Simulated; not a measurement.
# Run report: Hf, single-point calculation (part 1 of 2)

Hf (slab, 12 atoms in the cell), computed with DFT PBE+D3(BJ), scalar-relativistic, plane waves, PAW, no spin polarisation.

The structure derives from an entry of the Crystallography Open Database. It belongs to a series of runs on one base structure; here: the slab at its places in the relaxed adsorbed structure. Figures and captions count atoms from 1; the log counts them from 0 in places.

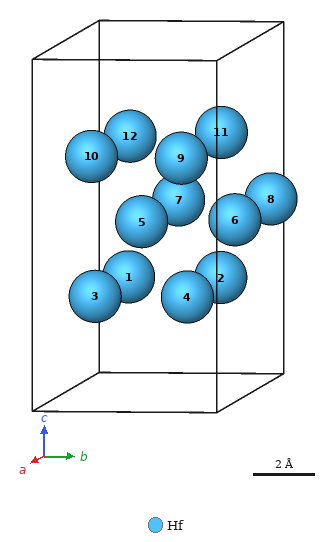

*The input geometry (spheres-only view of the cell of the calculation, with the vacuum cut short, seen slightly off an axis; atoms are numbered from 1 in the order of the input).*

The input:
```yaml
crystal:
  lattice:
    - [6.0703438126, 0.0, 0.0]
    - [-2.0234479375, 5.723175032, 0.0]
    - [0.0, 0.0, 22.956414968]
  atoms:
    - { symbol: Hf, position: [0.25, 0.25, 0.3484864693] }
    - { symbol: Hf, position: [0.25, 0.75, 0.3484864693] }
    - { symbol: Hf, position: [0.75, 0.25, 0.3484864693] }
    - { symbol: Hf, position: [0.75, 0.75, 0.3484864693] }
    - { symbol: Hf, position: [0.5595622265, 0.4328790316, 0.4477592517] }
    - { symbol: Hf, position: [0.547442467, -0.0657386235, 0.4508074093] }
    - { symbol: Hf, position: [0.0653441588, 0.4544462677, 0.4515461806] }
    - { symbol: Hf, position: [0.0563672317, -0.0477563085, 0.4535171936] }
    - { symbol: Hf, position: [0.7423493785, 0.7143452821, 0.5521835] }
    - { symbol: Hf, position: [0.7762643727, 0.2398683172, 0.5557790653] }
    - { symbol: Hf, position: [0.2436526808, 0.7509622471, 0.5615405875] }
    - { symbol: Hf, position: [0.2801176362, 0.2694171136, 0.5572490997] }
basis:
  ecutwfc: 420
kpoints:
  mp_grid: { grid: [3, 3, 1] }
hamiltonian:
  xc: pbe
  dispersion: d3bj
scf:
  occupations: { method: gaussian, width: 0.1 }
output:
  forces: true
  eigenvalues: true
  write_density: true
  volumetric_format: npy
efield:
  axis: 3
  dipole_correction: true
  ramp_width: 0.04
```

Hardware: 4 threads of Intel Xeon (Sapphire Rapids), 16 GiB of memory available, shared host.

Launch command:
```bash
dft run input.yaml --threads 4 --pin off --max-ram 12288MiB --backend cpu --events-out ev --progress --plain --runs-dir out
```

The program's output:
```
Engine: dft, x86_64-unknown-linux-gnu
Pseudopotentials: kind: paw
Pseudopotential: Hf, paw, valence charge 26, recommended cutoff 420 eV (normal), Hf.paw
Functional definition: PBE
  parameter kappa = 0.804
  parameter beta = 0.06672455060314922
  exchange = pbe_x(kappa = kappa, mu = beta*pi^2/3)
  correlation = pbe_c(beta = beta)
Crystal: 12 atoms, lattice volume = 797.544 Å³
Basis set: ecut = 420 eV, 15559 PW (Γ), exchange–correlation on 90×90×320 points (8 copies of the dense FFT grid, shifted against one another)
Bands: 188, of which v1, the nominal top of the filled ones, is band 156 counted from 1 (155 counted from 0)
Symmetry: 1 space group operations
Space group: P1 (ITA 1), of the structure as read, at distance tolerance 9.3e-5 Å
k-points: 5 of 9 (time reversal used)
Non-local potential: Hf, projectors of the file, l = 0: 3, l = 1: 2, l = 2: 2, l = 3: 3
PAW form: soft (Blöchl's): semilocal exchange-correlation on the pseudo side does not see the compensation charge
PAW one-centre angular grid: Hf, 590 points (default); XC on 64 Gauss nodes
Initial density: superposition of atomic densities (neutral atoms: chi_scale 0, normalization atom), corrected by the library's trained network
Initial wavefunctions: pseudopotential atomic-orbital guess
Functional: x = pbe(κ = 0.804, μ = 0.2195149727645171), c = pbe(β = 0.06672455060314922)
SCF iter   1: F=—  HF=-188651.436370 eV  |F-HF|=—  |Δ(HF+E_count)|=         —  Δρ=3.99e-3  dr2=1.20e0  ethr=1.77e-3  p=0.013 e·Å  D=3.00e-3 V/Å  ΔV_dip=-0.07 eV  dr2_dipole=3.08e-2  V_vac-E_F(+/−)=4.33/4.39 eV  ⟨swp⟩=6.2  Hψ=3075  notcnv=0  defer=11
efield: sawtooth ramp at fractional position 0.9350 (placed from the atoms, in the widest stretch of the axis that holds none; the zero of the levels goes with the place), width 0.0400; the density the first Hamiltonian is built on has a dipole p = 0.013 e·Å; the dipole correction subtracts the counter field D = 3.00e-3 V/Å, which shifts the + side's vacuum level by -0.07 eV against the − side's; the planar-averaged density in the ramp window peaks in size at 2.1e-5 e/Å³
preconditioner: auto → LDOS  [metal: Δε(μ)=0.045 eV  Ē_g=16.866 eV  σ=0.100 eV  W_gap=0.25  n_scr=176 (ndim 8)  ℏωp=22.3 eV  f_vac=0.617  D(μ)=20.06/eV (n_scr^D=122)  β→1.0]
SCF iter   2: F=—  HF=-188651.368668 eV  |F-HF|=—  |Δ(HF+E_count)|=   6.77e-2  Δρ=2.46e-3  dr2=2.48e-1  ethr=3.85e-4  p=0.006 e·Å  D=1.44e-3 V/Å  ΔV_dip=-0.03 eV  dr2_dipole=9.47e-3  V_vac-E_F(+/−)=4.25/4.28 eV  ⟨swp⟩=2.0  Hψ=1238  notcnv=0  defer=103
SCF iter   3: F=—  HF=-188651.347538 eV  |F-HF|=—  |Δ(HF+E_count)|=   2.11e-2  Δρ=9.09e-4  dr2=3.79e-2  ethr=7.96e-5  p=0.010 e·Å  D=2.31e-3 V/Å  ΔV_dip=-0.05 eV  dr2_dipole=2.38e-5  V_vac-E_F(+/−)=4.27/4.32 eV  ⟨swp⟩=2.0  Hψ=1607  notcnv=0  defer=103
SCF iter   4: F=—  HF=-188651.344487 eV  |F-HF|=—  |Δ(HF+E_count)|=   3.05e-3  Δρ=2.61e-4  dr2=3.70e-3  ethr=1.21e-5  p=0.011 e·Å  D=2.53e-3 V/Å  ΔV_dip=-0.06 eV  dr2_dipole=4.54e-7  V_vac-E_F(+/−)=4.23/4.29 eV  ⟨swp⟩=2.0  Hψ=1464  notcnv=0  defer=103
SCF iter   5: F=—  HF=-188651.344417 eV  |F-HF|=—  |Δ(HF+E_count)|=   6.97e-5  Δρ=1.55e-4  dr2=7.28e-4  ethr=1.18e-6  p=0.012 e·Å  D=2.72e-3 V/Å  ΔV_dip=-0.06 eV  dr2_dipole=4.48e-5  V_vac-E_F(+/−)=4.20/4.26 eV  ⟨swp⟩=2.4  Hψ=1388  notcnv=0  defer=103
SCF iter   6: F=—  HF=-188651.344320 eV  |F-HF|=—  |Δ(HF+E_count)|=   9.70e-5  Δρ=5.83e-5  dr2=9.35e-5  ethr=2.33e-7  p=0.012 e·Å  D=2.83e-3 V/Å  ΔV_dip=-0.07 eV  dr2_dipole=4.91e-7  V_vac-E_F(+/−)=4.19/4.25 eV  ⟨swp⟩=2.0  Hψ=1382  notcnv=0  defer=103
SCF iter   7: F=—  HF=-188651.343961 eV  |F-HF|=—  |Δ(HF+E_count)|=   3.59e-4  Δρ=2.79e-5  dr2=1.61e-5  ethr=3.00e-8  p=0.013 e·Å  D=2.96e-3 V/Å  ΔV_dip=-0.07 eV  dr2_dipole=9.58e-7  V_vac-E_F(+/−)=4.17/4.24 eV  ⟨swp⟩=2.6  Hψ=1755  notcnv=0  defer=103
SCF iter   8: F=—  HF=-188651.343962 eV  |F-HF|=—  |Δ(HF+E_count)|=   3.80e-7  Δρ=1.23e-5  dr2=5.73e-6  ethr=5.17e-9  p=0.013 e·Å  D=3.01e-3 V/Å  ΔV_dip=-0.07 eV  dr2_dipole=1.50e-6  V_vac-E_F(+/−)=4.17/4.24 eV  ⟨swp⟩=2.0  Hψ=1548  notcnv=0  defer=103
SCF iter   9: F=—  HF=-188651.343962 eV  |F-HF|=—  |Δ(HF+E_count)|=   3.07e-7  Δρ=4.87e-6  dr2=6.29e-7  ethr=1.84e-9  p=0.013 e·Å  D=3.02e-3 V/Å  ΔV_dip=-0.07 eV  dr2_dipole=1.66e-7  V_vac-E_F(+/−)=4.17/4.24 eV  ⟨swp⟩=2.0  Hψ=1296  notcnv=0  defer=103
SCF iter  10: F=—  HF=-188651.343962 eV  |F-HF|=—  |Δ(HF+E_count)|=   1.72e-7  Δρ=2.11e-6  dr2=2.06e-7  ethr=2.02e-10  p=0.013 e·Å  D=3.03e-3 V/Å  ΔV_dip=-0.07 eV  dr2_dipole=6.58e-8  V_vac-E_F(+/−)=4.17/4.24 eV  ⟨swp⟩=2.0  Hψ=1518  notcnv=0  defer=103
SCF iter  11: F=-188651.343962 eV  HF=-188651.343962 eV  |F-HF|=2.23e-8  |Δ(HF+E_count)|=   5.10e-8  Δρ=7.57e-7  dr2=2.78e-8  ethr=3.21e-11  p=0.013 e·Å  D=3.03e-3 V/Å  ΔV_dip=-0.07 eV  dr2_dipole=8.51e-9  V_vac-E_F(+/−)=4.17/4.24 eV  ⟨swp⟩=15.4  Hψ=5043  notcnv=0
SCF 1 converged in 11 iterations: F = -188651.343962 eV  dr2 = 2.78e-8
  greatest PAW one-centre occupation: 0.998 electrons in one spin orbital (limit 2), on the Hf atom at site 10 (counted from 0), in its partial waves of l = 0
```

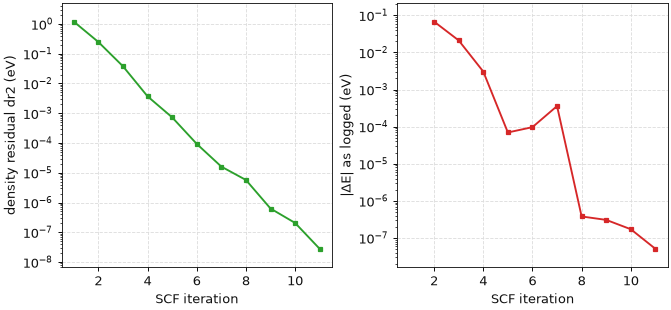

*Convergence of the self-consistent field: density residual dr2 and size of the energy change against the SCF iteration.*

The residual falls at every step.

```
SCF converged after 11 iterations
Free energy (F): -188651.343962 eV
Harris-Foulkes:  -188651.343962 eV  (|F-HF|=2.23e-8)
Internal energy: -188651.231602 eV  (E = F + TS)
E sigma→0 (E₀):  -188651.287782 eV
Entropy (-TS):   -0.112360 eV (-9.363 meV/atom)
Fermi energy:    3.939078 eV
Dipole field:    D = 0.002968 V/Å  (p = 0.013081 e·Å, saw-weighted, corrected)
Work function:   Φ+ = 4.1691 eV   Φ− = 4.2373 eV
Levels:          The Fermi level and band energies are counted from a zero that moves with the ramp; work functions are not
--- Per-component energies (eV) ---
  E_band       = -4473.438715
  E_kinetic    = 5105.411857
  E_local      = -535223.327555  (includes V_loc(G=0)·N_el)
  E_nonlocal   = -14931.362340
  E_hartree    = 263356.400869
  E_xc         = -3600.638656
  E_vxc        = -3193.114536  (∫ρ·V_xc dr)
  E_paw        = -83136.026678  (= ΣΔE_a)
  E_vpaw       = 17056.113310  (= ΣTr[D̂ρ^β])
  E_aug_tail   = -0.000015  (compensation charges beyond the density's cutoff)
  E_efield     = 0.000019  (sawtooth field / dipole correction)
  E_vefield    = 0.063515  (∫n·V_field dr)
  E_ewald      = 179781.965734
  E_disp       = -3.654837  (pairwise vdW)
  E_smearing   = -0.112360  (= −TS)
  E_closure    = -0.000000  (closes the sum)
  Σ components = -188651.343962   (vs F -188651.343962, Δ=0.00e0)
--- Forces (eV/Å), atoms counted from 1 ---
  atom   1  Hf    -0.24099507    -0.19596042    -0.04457848
  atom   2  Hf    -0.25030164     0.12563091     0.12578189
  atom   3  Hf     0.33404877    -0.15492305    -0.14622901
  atom   4  Hf     0.17740740     0.23524821     0.08132944
  atom   5  Hf    -0.08126318     0.04786779     0.02048742
  atom   6  Hf     0.17895645    -0.05172608     0.29715509
  atom   7  Hf    -0.03923442    -0.05093240     0.18462961
  atom   8  Hf     0.04199556    -0.06697440    -0.06024028
  atom   9  Hf    -0.38411140     0.24199869     0.15204341
  atom  10  Hf    -0.10499018    -0.18431912    -0.29424358
  atom  11  Hf     0.22728002     0.01605488    -0.25140926
  atom  12  Hf     0.14119193     0.03803740    -0.06455713
  max |Σ_I F_I| component: 1.69e-4 eV/Å
--- Band table (eV; the first three rows and the last of 5) ---
  k-point 0: bands = ["-58.0163", "-57.9765", "-57.9029", "-57.8843", "-57.8334", "-57.8194", "-57.8095", "-57.7884", "-57.3935", "-57.3580", "-57.3228", "-57.2399", "-26.9904", "-26.9809", "-26.9642", "-26.9205", "-26.9155", "-26.8872", "-26.8788", "-26.8179", "-26.7963", "-26.7456", "-26.7086", "-26.6729", "-26.6602", "-26.6296", "-26.6055", "-26.5792", "-26.3463", "-26.3333", "-26.3081", "-26.2843", "-26.2723", "-26.2521", "-26.2430", "-26.1822", "-26.1803", "-26.1697", "-26.0945", "-26.0776",
      "-25.9690", "-25.9591", "-25.9163", "-25.8375", "-25.7830", "-25.7387", "-25.7307", "-25.6673", "-8.0326", "-8.0303", "-8.0159", "-8.0005", "-7.9928", "-7.9839", "-7.9824", "-7.9763", "-7.9674", "-7.9658", "-7.9631", "-7.9547", "-7.9360", "-7.9324", "-7.9258", "-7.9201", "-7.9033", "-7.9014", "-7.8959", "-7.8895", "-7.8892", "-7.8848", "-7.8699", "-7.8614", "-7.8548", "-7.8537", "-7.8525", "-7.8514", "-7.8487", "-7.8436", "-7.8410", "-7.8346",
      "-7.8329", "-7.8294", "-7.8283", "-7.8250", "-7.8247", "-7.8174", "-7.8153", "-7.8123", "-7.8091", "-7.8081", "-7.8056", "-7.8015", "-7.7976", "-7.7949", "-7.7915", "-7.7901", "-7.7861", "-7.7812", "-7.7632", "-7.7622", "-7.7600", "-7.7536", "-7.7352", "-7.7267", "-7.3888", "-7.3826", "-7.3791", "-7.3755", "-7.3716", "-7.3651", "-7.3593", "-7.3534", "-7.3503", "-7.3456", "-7.3419", "-7.3354", "-7.3302", "-7.3286", "-7.3233", "-7.3195",
      "-7.3040", "-7.3011", "-7.2956", "-7.2887", "-7.2873", "-7.2352", "-7.2347", "-7.2272", "-7.2233", "-7.2188", "-7.2171", "-7.2151", "-2.6845", "-1.1496", "0.1388", "0.7212", "0.7261", "0.8920", "0.9164", "0.9536", "1.2550", "1.3818", "1.4694", "1.5024", "2.2602", "2.8635", "2.8729", "2.9769", "3.0466", "3.0964", "3.4953", "3.7416", "3.7816", "3.8227", "3.9194", "3.9520", "3.9821", "4.4554", "4.4741", "4.7617",
      "4.9168", "4.9423", "4.9752", "5.1133", "5.2494", "5.3020", "5.6434", "5.7356", "5.9275", "6.1853", "6.3671", "6.4260", "6.4722", "6.9406", "6.9579", "7.1318", "7.2501", "7.3019", "7.4639", "7.4901", "7.5966", "7.6725", "7.7267", "7.8337", "8.0525", "8.1368", "8.1790", "8.2971"]
```

The PBE+D3(BJ) single point behind this (12 atoms in its input) took 16 s on 4 threads of Intel Xeon Platinum 8488C (Sapphire Rapids). The machine was shared, and the program was a development build.
